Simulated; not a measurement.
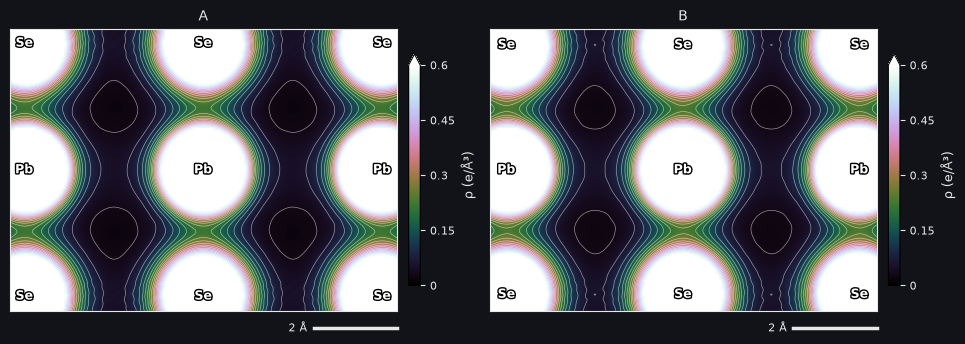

PbSe. The valence pseudo-density of two cells that differ in size, on the (011̄) plane of each (indices in the axes of the calculation cell), at one length scale and on one colour scale: A has 28.1 Å³ an atom and B 27.0.

All numbers below come from Kohn-Sham DFT of a periodic cell, PBEsol0, built-in PAW.

In a PAW calculation such maps are meaningful between the atoms, not at the nuclei.

Q: What changes from the larger cell to the smaller?

A: From the larger cell to the smaller, the shortest Pb–Se contact goes from 3.04 to 3.00 Å, and the density at its midpoint from 0.22 to 0.23 e/Å³; the pressure goes from 0.5 to 3.1 GPa; the Kohn–Sham gap goes from 1.1 eV to 0.95 eV.

Of two timed runs behind this (PBEsol0 single point; inputs of 2 atoms), the shorter took 9.1 s of wall time and the longer 10 s, on 2 threads of AMD EPYC 9B14 (Zen 4). The hosts were shared, so the times are rough. The program was a development build.
